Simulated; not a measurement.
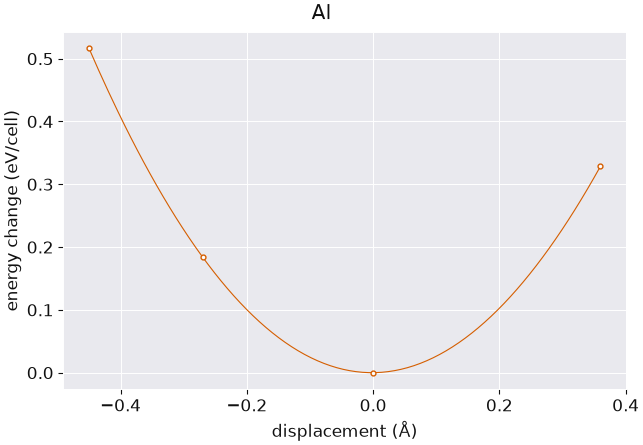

Plotted: energy change against displacement for Al, space group Im-3m (No. 229).

Starting cell:
```
CELL_PARAMETERS angstrom
3.18874 3.18874 -3.18874
-3.18874 -3.18874 -3.18874
-3.18874 3.18874 3.18874
ATOMIC_POSITIONS crystal
Al 0.00000 0.50000 0.00000
Al 0.50000 0.50000 0.00000
Al 0.00000 0.50000 0.50000
Al 0.50000 0.50000 0.50000
Al 0.00000 0.00000 0.00000
Al 0.50000 0.00000 0.00000
Al 0.00000 0.00000 0.50000
Al 0.50000 0.00000 0.50000
```

Calculation: one atom of a crystal moved along a line, all else fixed, by plane-wave density functional theory with PAW datasets, free energies less that of the undisturbed cell; scalar-relativistic. Level: r2SCAN, no spin polarisation.

wave cutoff 500 eV; k mesh 14×14×14; occupations Gaussian; smearing width 0.15 eV; k shift (0, 0, 0) (mesh steps); start relaxed; moved atom 1; direction (1, 0, 0) (Cartesian unit vector).

Q: Is the given structure stable along this path?

A: Yes: the energy rises on both sides of the starting structure, which is therefore a minimum along this path.

The computed values:

```
displacement (Å)  energy change (eV/cell)
           -0.45                   0.5164
           -0.27                   0.1840
            0.00                   0.0000
            0.36                   0.3285
```

Run times: 4 of the runs behind this (r2SCAN single point; inputs of 8 atoms) needed 31 to 99 s of wall time each, on 1 to 2 threads of Arm Neoverse V1 or Intel Xeon at 2.5 GHz (Skylake/Cascade Lake). Launch command of the longest: `dft run input.yaml --threads 1 --pin off --max-ram 2560MiB --backend cpu --events-out ev --progress --plain --runs-dir out`. The hosts were shared with other jobs. The program was a development build.
